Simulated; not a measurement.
# ZnPt$_{3}$: geometry relaxation

The run: geometry relaxation of ZnPt$_{3}$ (Pm-3m, 4 atoms in the cell). Method and program: DFT PBE, scalar-relativistic, plane waves, PAW, no spin polarisation.

The structure derives from an entry of the Crystallography Open Database. It belongs to a series of runs on one base structure; here: structure reported for this formula (Pm-3m, No. 221). Figures and captions count atoms from 1; the log counts them from 0 in places.

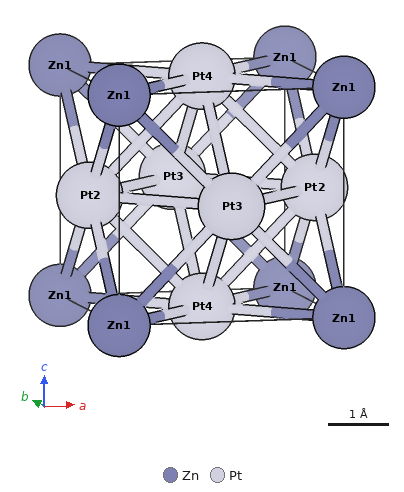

Fig. 1: The structure as given in the input (ball-and-stick view of the cell of the calculation, seen slightly off an axis; atoms are numbered from 1 in the order of the input). Near neighbours in the crystal (not all of them lie inside the picture): Zn has 12 Pt at 2.78 Å; Pt has 8 Pt at 2.78 Å and 4 Zn at 2.78 Å.

**Results in brief**

```tsv
quantity	value
outcome	converged
space group (tolerance 0.01 Å)	Pm-3m (221)
electrons treated	66
free energy	−40889.3635 eV
Fermi energy	19.837 eV
gap on the k-point mesh	none (metallic)
pressure	0.00 GPa
final volume	60.64 Å³
largest force (length of the vector) at the end	under 0.001 eV/Å
final cell	a = 3.929 Å, b = 3.929 Å, c = 3.929 Å, α = 90.00°, β = 90.00°, γ = 90.00°
hardware	1 thread of Intel Xeon @ 2.50GHz (Skylake/Cascade Lake), 192 GiB of memory available, shared host
wall time	56 s
peak memory	0.51 GiB
```

**Notes**

Spin–orbit coupling is left out, which matters for Pt.

**Input file**
```yaml
crystal:
  lattice:
    - [3.9271897446, 0.0, 0.0]
    - [0.0, 3.9271897446, 0.0]
    - [0.0, 0.0, 3.9271897446]
  atoms:
    - { symbol: Zn, position: [0.0, 0.0, 0.0] }
    - { symbol: Pt, position: [0.0, 0.5, 0.5] }
    - { symbol: Pt, position: [0.5, 0.0, 0.5] }
    - { symbol: Pt, position: [0.5, 0.5, 0.0] }
basis:
  ecutwfc: 420
kpoints:
  mp_grid: { grid: [12, 12, 12] }
hamiltonian:
  xc: pbe
scf:
  occupations: { method: gaussian, width: 0.1 }
output:
  forces: true
  stress: true
  eigenvalues: true
relax:
  adjacent_minimum: "off"
  f_tol: 0.01
  max_steps: 80
  cell: { stress_tol: 0.05 }
```

Run as:
```bash
dft run input.yaml --threads 1 --pin off --max-ram 2560MiB --backend cpu --events-out ev --progress --plain --runs-dir out
```

**Output**
```
Engine: dft, x86_64-unknown-linux-gnu
Pseudopotentials: kind: paw
Pseudopotential: Zn, paw, valence charge 12, recommended cutoff 420 eV (normal), Zn.paw
Pseudopotential: Pt, paw, valence charge 18, recommended cutoff 420 eV (normal), Pt.paw
Functional definition: PBE
  parameter kappa = 0.804
  parameter beta = 0.06672455060314922
  exchange = pbe_x(kappa = kappa, mu = beta*pi^2/3)
  correlation = pbe_c(beta = beta)
Crystal: 4 atoms, lattice volume = 60.568 Å³
Basis set: ecut = 420 eV, 1213 PW (Γ), exchange–correlation on 54×54×54 points (8 copies of the dense FFT grid, shifted against one another)
Bands: 40, of which v1, the nominal top of the filled ones, is band 33 counted from 1 (32 counted from 0)
Symmetry: 48 space group operations
Space group: Pm-3m (ITA 221), of the structure as read, at distance tolerance 3.9e-5 Å
k-points: 84 of 1728
Non-local potential: Zn, projectors of the file, l = 0: 2, l = 1: 2, l = 2: 3, l = 3: 1
Non-local potential: Pt, projectors of the file, l = 0: 3, l = 1: 2, l = 2: 2, l = 3: 1
PAW form: soft (Blöchl's): semilocal exchange-correlation on the pseudo side does not see the compensation charge
PAW one-centre angular grid: Zn, 590 points (default); XC on 64 Gauss nodes
PAW one-centre angular grid: Pt, 590 points (default); XC on 64 Gauss nodes
Initial density: superposition of atomic densities (neutral atoms: chi_scale 0, normalization atom), corrected by the library's trained network
Initial wavefunctions: pseudopotential atomic-orbital guess
Functional: x = pbe(κ = 0.804, μ = 0.2195149727645171), c = pbe(β = 0.06672455060314922)
SCF iter   1: F=—  HF=-40889.360981 eV  |F-HF|=—  |Δ(HF+E_count)|=         —  Δρ=4.03e-3  dr2=5.39e-3  ethr=1.77e-3  ⟨swp⟩=5.7  Hψ=11956  notcnv=0  defer=12
preconditioner: auto → Kerker (q_TF=auto, 2.768 Å⁻¹)  [metal: Δε(μ)=0.003 eV  Ē_g=9.485 eV  σ=0.100 eV  W_gap=0.02  n_scr=18 (ndim 8)  ℏωp=30.9 eV  f_vac=0.000  D(μ)=3.71/eV (n_scr^D=32)]
SCF iter   2: F=—  HF=-40889.363286 eV  |F-HF|=—  |Δ(HF+E_count)|=   2.31e-3  Δρ=2.24e-3  dr2=1.94e-3  ethr=8.17e-6  ⟨swp⟩=2.0  Hψ=5150  notcnv=0  defer=13
SCF iter   3: F=—  HF=-40889.363434 eV  |F-HF|=—  |Δ(HF+E_count)|=   1.48e-4  Δρ=3.88e-4  dr2=5.71e-5  ethr=2.93e-6  ⟨swp⟩=2.0  Hψ=4471  notcnv=0  defer=13
SCF iter   4: F=—  HF=-40889.363448 eV  |F-HF|=—  |Δ(HF+E_count)|=   1.40e-5  Δρ=2.41e-4  dr2=3.00e-5  ethr=8.66e-8  ⟨swp⟩=2.0  Hψ=4869  notcnv=0  defer=13
SCF iter   5: F=—  HF=-40889.363438 eV  |F-HF|=—  |Δ(HF+E_count)|=   9.98e-6  Δρ=6.09e-5  dr2=3.07e-6  ethr=4.54e-8  ⟨swp⟩=2.0  Hψ=4506  notcnv=0  defer=13
SCF iter   6: F=—  HF=-40889.363438 eV  |F-HF|=—  |Δ(HF+E_count)|=   2.93e-7  Δρ=2.32e-5  dr2=1.55e-7  ethr=4.65e-9  ⟨swp⟩=2.0  Hψ=4768  notcnv=0  defer=13
SCF iter   7: F=-40889.363438 eV  HF=-40889.363438 eV  |F-HF|=5.26e-9  |Δ(HF+E_count)|=   3.04e-8  Δρ=4.30e-6  dr2=1.20e-8  ethr=1.52e-10  ⟨swp⟩=7.2  Hψ=13288  notcnv=0
SCF 1 converged in 7 iterations: F = -40889.363438 eV  dr2 = 1.20e-8
  greatest PAW one-centre occupation: 1.000 electrons in one spin orbital (limit 2), on the Pt atom at site 2 (counted from 0), in its partial waves of l = 0
relax step   1: F+E_penalty+E_count = -40889.36343807 eV  Δ(F+E_penalty+E_count) = +0.000e0 eV  max|allowed force component| = 3.140e-28 eV/Å  Δτ_max = 0.0000 Å  P = +0.266 GPa  Ω = 60.568 Å³  (7 SCF iters, dr2 threshold 1.00e-7 eV, accepted)
Crystal: 4 atoms, lattice volume = 60.744 Å³
Initial density: handed on by an earlier stage of this run
Initial wavefunctions: those handed on with the density
iter 1 solved again at ethr=1.21e-7 eV; its pass at ethr=3.10e-3 eV (dr2=8.00e-5 eV) is discarded
SCF iter   1: F=—  HF=-40889.363285 eV  |F-HF|=—  |Δ(HF+E_count)|=         —  Δρ=3.44e-4  dr2=9.59e-5  ethr=1.21e-7  ⟨swp⟩=2.0  Hψ=13750  notcnv=0
preconditioner: auto → Kerker (q_TF=auto, 2.766 Å⁻¹)  [metal: Δε(μ)=0.003 eV  Ē_g=9.462 eV  σ=0.100 eV  W_gap=0.02  n_scr=18 (ndim 8)  ℏωp=30.9 eV  f_vac=0.000  D(μ)=3.87/eV (n_scr^D=32)]
SCF iter   2: F=—  HF=-40889.363292 eV  |F-HF|=—  |Δ(HF+E_count)|=   6.46e-6  Δρ=1.82e-4  dr2=2.77e-5  ethr=1.21e-7  ⟨swp⟩=1.0  Hψ=3361  notcnv=0
SCF iter   3: F=—  HF=-40889.363286 eV  |F-HF|=—  |Δ(HF+E_count)|=   5.22e-6  Δρ=7.77e-5  dr2=4.38e-6  ethr=4.20e-8  ⟨swp⟩=2.0  Hψ=4077  notcnv=0
SCF iter   4: F=—  HF=-40889.363285 eV  |F-HF|=—  |Δ(HF+E_count)|=   1.67e-6  Δρ=2.55e-5  dr2=4.53e-7  ethr=6.64e-9  ⟨swp⟩=2.0  Hψ=4880  notcnv=0
iter 5 did not close the SCF: its close was put off for the readings that it lacked (scf_convergence_deferred on its scf_iter line)
SCF iter   5: F=-40889.363285 eV  HF=-40889.363285 eV  |F-HF|=1.09e-8  |Δ(HF+E_count)|=   1.16e-7  Δρ=8.42e-6  dr2=3.23e-8  ethr=6.86e-10  ⟨swp⟩=2.1  Hψ=4560  notcnv=0
SCF iter   6: F=-40889.363285 eV  HF=-40889.363285 eV  |F-HF|=7.93e-10  |Δ(HF+E_count)|=   3.46e-9  Δρ=1.63e-6  dr2=1.50e-9  ethr=4.90e-11  ⟨swp⟩=2.0  Hψ=10729  notcnv=0
SCF 2 converged in 6 iterations: F = -40889.363285 eV  dr2 = 1.50e-9
  greatest PAW one-centre occupation: 1.000 electrons in one spin orbital (limit 2), on the Pt atom at site 3 (counted from 0), in its partial waves of l = 0
relax step   2: F+E_penalty+E_count = -40889.36328452 eV  Δ(F+E_penalty+E_count) = +1.535e-4 eV  max|allowed force component| = 1.261e-29 eV/Å  Δτ_max = 0.0000 Å  P = -0.345 GPa  Ω = 60.744 Å³  energy of the carried Pulay correction = -1.095e-4 eV  (6 SCF iters, dr2 threshold 1.78e-7 eV, rejected (line search))
Crystal: 4 atoms, lattice volume = 60.645 Å³
iter 1 solved again at ethr=3.89e-8 eV; its pass at ethr=3.10e-3 eV (dr2=2.57e-5 eV) is discarded
SCF iter   1: F=—  HF=-40889.363436 eV  |F-HF|=—  |Δ(HF+E_count)|=         —  Δρ=1.92e-4  dr2=2.98e-5  ethr=3.89e-8  ⟨swp⟩=2.0  Hψ=13745  notcnv=0
preconditioner: auto → Kerker (q_TF=auto, 2.767 Å⁻¹)  [metal: Δε(μ)=0.002 eV  Ē_g=9.477 eV  σ=0.100 eV  W_gap=0.01  n_scr=18 (ndim 8)  ℏωp=30.9 eV  f_vac=0.000  D(μ)=3.82/eV (n_scr^D=32)]
SCF iter   2: F=—  HF=-40889.363461 eV  |F-HF|=—  |Δ(HF+E_count)|=   2.48e-5  Δρ=1.02e-4  dr2=8.58e-6  ethr=3.89e-8  ⟨swp⟩=1.0  Hψ=3360  notcnv=0
SCF iter   3: F=—  HF=-40889.363458 eV  |F-HF|=—  |Δ(HF+E_count)|=   3.12e-6  Δρ=4.25e-5  dr2=1.33e-6  ethr=1.30e-8  ⟨swp⟩=2.0  Hψ=4060  notcnv=0
SCF iter   4: F=—  HF=-40889.363454 eV  |F-HF|=—  |Δ(HF+E_count)|=   4.12e-6  Δρ=1.42e-5  dr2=1.39e-7  ethr=2.01e-9  ⟨swp⟩=2.0  Hψ=4872  notcnv=0
SCF iter   5: F=—  HF=-40889.363454 eV  |F-HF|=—  |Δ(HF+E_count)|=   3.61e-8  Δρ=4.74e-6  dr2=1.03e-8  ethr=2.10e-10  ⟨swp⟩=2.1  Hψ=4544  notcnv=0
SCF iter   6: F=—  HF=-40889.363454 eV  |F-HF|=—  |Δ(HF+E_count)|=   1.11e-9  Δρ=9.18e-7  dr2=4.96e-10  ethr=1.56e-11  ⟨swp⟩=2.0  Hψ=4846  notcnv=0
SCF iter   7: F=-40889.363454 eV  HF=-40889.363454 eV  |F-HF|=2.18e-11  |Δ(HF+E_count)|=  7.28e-11  Δρ=2.24e-7  dr2=3.04e-11  ethr=1.00e-12  ⟨swp⟩=3.0  Hψ=12845  notcnv=0
SCF 3 converged in 7 iterations: F = -40889.363454 eV  dr2 = 3.04e-11
relax step   3: F+E_penalty+E_count = -40889.36345357 eV  Δ(F+E_penalty+E_count) = -1.550e-5 eV  max|allowed force component| = 4.733e-29 eV/Å  Δτ_max = 0.0000 Å  P = -0.001 GPa  Ω = 60.645 Å³  energy of the carried Pulay correction = -4.769e-5 eV  (7 SCF iters, accepted)
Initial wavefunctions: pseudopotential atomic-orbital guess (no wavefunctions were taken with the density)
iter 1 solved again at ethr=4.38e-8 eV; its pass at ethr=3.10e-3 eV (dr2=2.89e-5 eV) is discarded
SCF iter   1: F=—  HF=-40889.363478 eV  |F-HF|=—  |Δ(HF+E_count)|=         —  Δρ=3.13e-6  dr2=1.09e-9  ethr=4.38e-8  ⟨swp⟩=3.0  Hψ=20498  notcnv=0
eigensolver tolerance schedule: the retry pair's looser diagonalisation over-reported the residual by 26475.23 of it (diagonalisation noise at 0.60 of the residual, at the tolerance the schedule requests for it); recorded, not acted on — ethr = c·dr2/N_el stays at c = 1.0e-1
preconditioner: auto → Kerker (q_TF=auto, 2.767 Å⁻¹)  [metal: Δε(μ)=0.003 eV  Ē_g=9.477 eV  σ=0.100 eV  W_gap=0.02  n_scr=18 (ndim 8)  ℏωp=30.9 eV  f_vac=0.000  D(μ)=3.83/eV (n_scr^D=32)]
SCF iter   2: F=—  HF=-40889.363497 eV  |F-HF|=—  |Δ(HF+E_count)|=   1.96e-5  Δρ=3.22e-6  dr2=2.83e-9  ethr=1.66e-12  ⟨swp⟩=3.0  Hψ=8299  notcnv=0
SCF iter   3: F=—  HF=-40889.363497 eV  |F-HF|=—  |Δ(HF+E_count)|=  1.02e-10  Δρ=1.13e-6  dr2=3.56e-10  ethr=1.66e-12  ⟨swp⟩=2.0  Hψ=4578  notcnv=0
iter 4 did not close the SCF: its close was put off for the readings that it lacked (scf_convergence_deferred on its scf_iter line)
SCF iter   4: F=-40889.363497 eV  HF=-40889.363497 eV  |F-HF|=3.64e-11  |Δ(HF+E_count)|=  2.40e-10  Δρ=2.10e-7  dr2=1.67e-11  ethr=1.00e-12  ⟨swp⟩=2.0  Hψ=3841  notcnv=0
iter 5 did not close the SCF: its close was put off for the readings that it lacked (scf_convergence_deferred on its scf_iter line)
SCF iter   5: F=-40889.363497 eV  HF=-40889.363497 eV  |F-HF|=7.28e-12  |Δ(HF+E_count)|=  3.64e-11  Δρ=6.12e-8  dr2=3.45e-12  ethr=1.00e-12  ⟨swp⟩=1.0  Hψ=3360  notcnv=0
iter 6 did not close the SCF: its close was put off for the readings that it lacked (scf_convergence_deferred on its scf_iter line)
SCF iter   6: F=-40889.363497 eV  HF=-40889.363497 eV  |F-HF|=1.46e-11  |Δ(HF+E_count)|=  1.46e-11  Δρ=2.88e-8  dr2=4.22e-13  ethr=1.00e-12  ⟨swp⟩=1.0  Hψ=3360  notcnv=0
iter 7 did not close the SCF: its close was put off for the readings that it lacked (scf_convergence_deferred on its scf_iter line)
SCF iter   7: F=-40889.363497 eV  HF=-40889.363497 eV  |F-HF|=0.00e0  |Δ(HF+E_count)|=  1.46e-11  Δρ=7.17e-9  dr2=3.82e-14  ethr=1.00e-12  ⟨swp⟩=1.0  Hψ=3360  notcnv=0
SCF iter   8: F=-40889.363497 eV  HF=-40889.363497 eV  |F-HF|=0.00e0  |Δ(HF+E_count)|=  7.28e-12  Δρ=1.57e-9  dr2=9.17e-16  ethr=1.00e-12  ⟨swp⟩=1.1  Hψ=7079  notcnv=0
SCF 4 converged in 8 iterations: F = -40889.363497 eV  dr2 = 9.17e-16
relax step   4: F+E_penalty+E_count = -40889.36349738 eV  Δ(F+E_penalty+E_count) = -4.382e-5 eV  max|allowed force component| = 8.138e-29 eV/Å  Δτ_max = 0.0000 Å  P = -0.001 GPa  Ω = 60.645 Å³  stress off target by 1.28e-3 GPa  SCF on the basis re-selected at this cell (its energy is not comparable with the rows above)  (8 SCF iters)
```

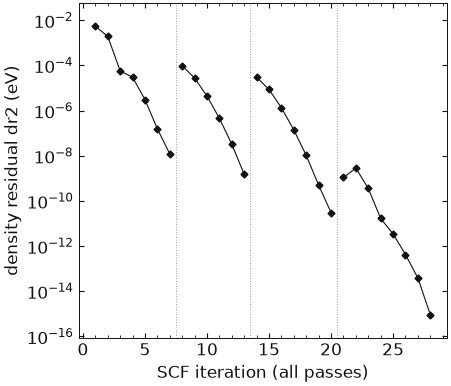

Fig. 2: Convergence of the self-consistent field: density residual dr2 against the SCF iteration. The dotted lines part the SCF passes of the relaxation: geometry steps, rejected trials and re-solves on a re-selected basis. The passes take 7, 6, 7 and 8 iterations.

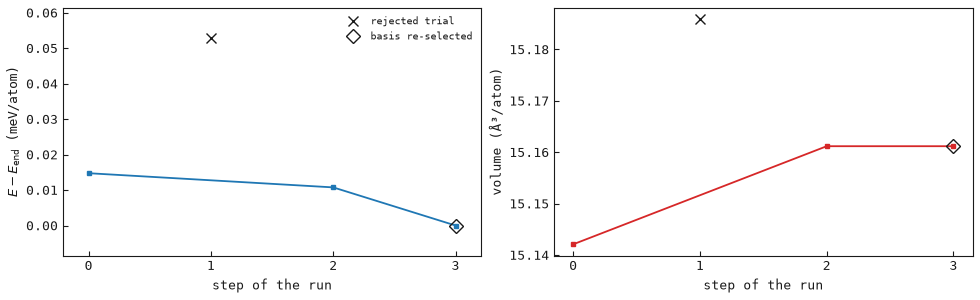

Fig. 3: Progress of the relaxation, step by step (the first geometry is step 0 here and step 1 in the log). The energy falls by next to nothing (0.0 meV per atom) in 2 geometry steps. All forces vanish by symmetry, so only the cell relaxes. The pressure goes from 0.27 to 0.00 GPa. The line search rejected the trial step at point 1 (counted from 0) and went back. No atom moves by more than 0.005 Å relative to the cell. The volume changes by +0.1 %, with a = b = c 3.927 → 3.929 Å (0.0 %). The space group stays Pm-3m (No. 221). A last SCF at the same geometry on a re-selected plane-wave basis shifts the energy by next to nothing (0.0 meV per atom).

```
basis re-selected at this cell: Δ(F+E_penalty+E_count) = -4.382e-5 eV, ΔP = -0.000 GPa vs the last step (what re-selecting the basis moved, of the pressure what is left beyond the Pulay correction that the steps carried, after the strain that the cell walked since its last selection, with what the two solves' SCF thresholds leave and, on support functions, any second-order correction that the steps lacked; it is no measure of the basis error at this ecutwfc). This SCF's stress stands 1.28e-3 GPa from its target on what of the cell is left free (relax.cell.stress_tol is 5.00e-2 GPa) and its largest allowed force component is 8.14e-29 eV/Å (relax.f_tol is 1.00e-2 eV/Å): within both
SCF converged after 8 iterations
Free energy (F): -40889.363497 eV
Harris-Foulkes:  -40889.363497 eV  (|F-HF|=0.00e0)
Internal energy: -40889.344333 eV  (E = F + TS)
E sigma→0 (E₀):  -40889.353915 eV
Entropy (-TS):   -0.019165 eV (-4.791 meV/atom)
Fermi energy:    19.836668 eV
--- Per-component energies (eV) ---
  E_band       = -398.906134
  E_kinetic    = 2044.272829
  E_local      = -6111.956909  (includes V_loc(G=0)·N_el)
  E_nonlocal   = 1212.764742
  E_hartree    = 2340.105705
  E_xc         = -923.167906
  E_vxc        = -961.378460  (∫ρ·V_xc dr)
  E_paw        = -30189.996914  (= ΣΔE_a)
  E_vpaw       = -1262.819961  (= ΣTr[D̂ρ^β])
  E_aug_tail   = 0.000215  (compensation charges beyond the density's cutoff)
  E_ewald      = -9261.366094
  E_smearing   = -0.019165  (= −TS)
  E_closure    = 0.000000  (closes the sum)
  Σ components = -40889.363497   (vs F -40889.363497, Δ=0.00e0)
--- Forces (eV/Å), atoms counted from 1 ---
  atom   1  Zn     0.00000000     0.00000000    -0.00000000
  atom   2  Pt    -0.00000000     0.00000000     0.00000000
  atom   3  Pt    -0.00000000    -0.00000000    -0.00000000
  atom   4  Pt     0.00000000     0.00000000    -0.00000000
  max |Σ_I F_I| component: 7.84e-29 eV/Å
--- Stress (GPa, compression-positive) ---
       -0.001279      -0.000000      -0.000000
       -0.000000      -0.001279      -0.000000
       -0.000000      -0.000000      -0.001279
  P = ⅓ Tr σ = -0.0013 GPa (-0.013 kbar)
--- Band table (eV; the first three rows and the last of 84) ---
  k-point 0: bands = ["-78.4027", "-78.3703", "-78.3703", "-32.7873", "-32.7873", "-32.7873", "-32.5573", "-32.5573", "-32.5573", "-32.4714", "-32.4714", "-32.4714", "9.9636", "12.5736", "12.5736", "12.7939", "12.7939", "12.7939", "13.0055", "14.7909", "14.7909", "14.7909", "15.4183", "15.4183", "18.0757", "18.0757", "18.0757", "19.1443", "19.1443", "20.0977", "20.5447", "20.5447", "20.5447", "21.0705", "21.0705", "21.0705", "26.4815", "27.7154", "27.7154", "29.7427"]
  k-point 1: bands = ["-78.4022", "-78.3708", "-78.3703", "-32.7845", "-32.7845", "-32.7824", "-32.5581", "-32.5581", "-32.5575", "-32.4770", "-32.4736", "-32.4736", "10.0507", "12.5959", "12.6020", "12.8074", "12.8159", "12.8159", "13.0626", "14.7886", "14.8215", "14.8215", "15.3778", "15.4611", "17.9653", "17.9653", "18.0474", "19.0471", "19.1416", "20.0198", "20.0531", "20.0531", "20.5449", "20.6537", "21.6627", "21.6627", "26.5177", "27.6971", "27.9066", "29.8073"]
  k-point 2: bands = ["-78.4008", "-78.3722", "-78.3703", "-32.7763", "-32.7763", "-32.7679", "-32.5607", "-32.5607", "-32.5581", "-32.4931", "-32.4794", "-32.4794", "10.3085", "12.6561", "12.6788", "12.8450", "12.8780", "12.8780", "13.2283", "14.7821", "14.9107", "14.9107", "15.2493", "15.5922", "17.6808", "17.6808", "17.9700", "18.7577", "19.1283", "19.4483", "19.4483", "19.7420", "19.7959", "20.5455", "22.5503", "22.5503", "26.1430", "27.6462", "28.8639", "29.8294"]
  k-point 83: bands = ["-78.3810", "-78.3810", "-78.3810", "-32.9224", "-32.7151", "-32.7151", "-32.7151", "-32.5263", "-32.5263", "-32.4497", "-32.4497", "-32.4497", "12.4890", "12.4890", "12.4890", "12.7501", "13.2682", "13.2682", "14.4090", "14.4090", "14.4090", "16.2648", "16.2648", "16.2648", "17.9400", "17.9400", "17.9400", "18.6017", "18.6017", "18.8094", "18.8094", "18.8094", "19.6482", "20.1108", "20.1108", "20.1108", "24.0344", "24.7266", "24.7266", "24.7266"]
--- Relaxed structure (3 steps of the walk, 2 accepted, 1 SCFs on fresh bases) ---
  F+E_penalty+E_count = -40889.36349738 eV   max|allowed force component| = 8.138e-29 eV/Å   (the final SCF, on the basis selected at the relaxed cell)
  cell:  # Å, volume = 60.6447 Å³
    - [3.928839307972647, 1.6049416203226965e-35, 6.419766481290786e-35]
    - [4.814824860968089e-35, 3.928839307972647, 0.0]
    - [3.209883240645393e-35, 0.0, 3.928839307972647]
  atoms:
    - { symbol: Zn, position: [-3.6042036762563215e-46, 4.3673238229854244e-47, 3.0664188544365745e-47] }
    - { symbol: Pt, position: [3.356858837640293e-47, 0.49999999999999994, 0.49999999999999994] }
    - { symbol: Pt, position: [0.49999999999999994, -2.694748199832704e-47, 0.49999999999999994] }
    - { symbol: Pt, position: [0.49999999999999994, 0.49999999999999994, -6.504172922009358e-48] }
```

**Trajectory as extended XYZ (Å, eV, eV/Å), 4 frames, from step=1 to step=4**
```
4
Lattice="3.9272 0.0000 0.0000 0.0000 3.9272 0.0000 0.0000 0.0000 3.9272" Properties=species:S:1:pos:R:3:forces:R:3 step=1 energy=-40889.36344 pressure_GPa=0.27
Zn    0.0000    0.0000    0.0000    0.0000   0.0000   0.0000
Pt    0.0000    1.9636    1.9636    0.0000   0.0000   0.0000
Pt    1.9636    0.0000    1.9636    0.0000   0.0000   0.0000
Pt    1.9636    1.9636    0.0000    0.0000   0.0000   0.0000
4
Lattice="3.9310 0.0000 0.0000 0.0000 3.9310 0.0000 0.0000 0.0000 3.9310" Properties=species:S:1:pos:R:3:forces:R:3 step=2 energy=-40889.36328 pressure_GPa=-0.34 accepted=F
Zn    0.0000    0.0000    0.0000    0.0000   0.0000   0.0000
Pt    0.0000    1.9655    1.9655    0.0000   0.0000   0.0000
Pt    1.9655    0.0000    1.9655    0.0000   0.0000   0.0000
Pt    1.9655    1.9655    0.0000    0.0000   0.0000   0.0000
4
Lattice="3.9288 0.0000 0.0000 0.0000 3.9288 0.0000 0.0000 0.0000 3.9288" Properties=species:S:1:pos:R:3:forces:R:3 step=3 energy=-40889.36345 pressure_GPa=-0.00
Zn    0.0000    0.0000    0.0000    0.0000   0.0000   0.0000
Pt    0.0000    1.9644    1.9644    0.0000   0.0000   0.0000
Pt    1.9644    0.0000    1.9644    0.0000   0.0000   0.0000
Pt    1.9644    1.9644    0.0000    0.0000   0.0000   0.0000
4
Lattice="3.9288 0.0000 0.0000 0.0000 3.9288 0.0000 0.0000 0.0000 3.9288" Properties=species:S:1:pos:R:3:forces:R:3 step=4 energy=-40889.36350 pressure_GPa=-0.00
Zn    0.0000    0.0000    0.0000    0.0000   0.0000   0.0000
Pt    0.0000    1.9644    1.9644    0.0000   0.0000   0.0000
Pt    1.9644    0.0000    1.9644    0.0000   0.0000   0.0000
Pt    1.9644    1.9644    0.0000    0.0000   0.0000   0.0000
```

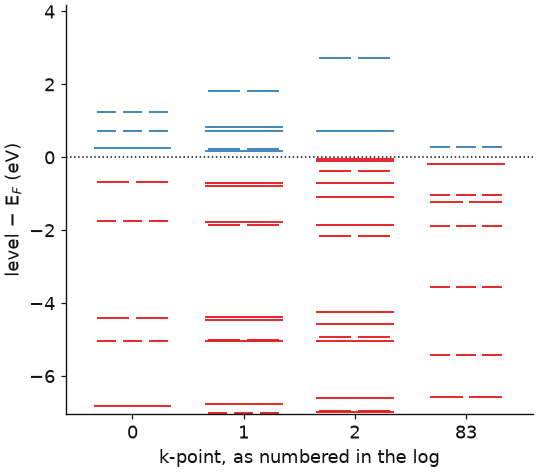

Fig. 4: Kohn–Sham levels near the Fermi level (dotted) at the few k-points that the log prints; levels within 0.02 eV of each other stand side by side. The system is metallic on the full mesh.
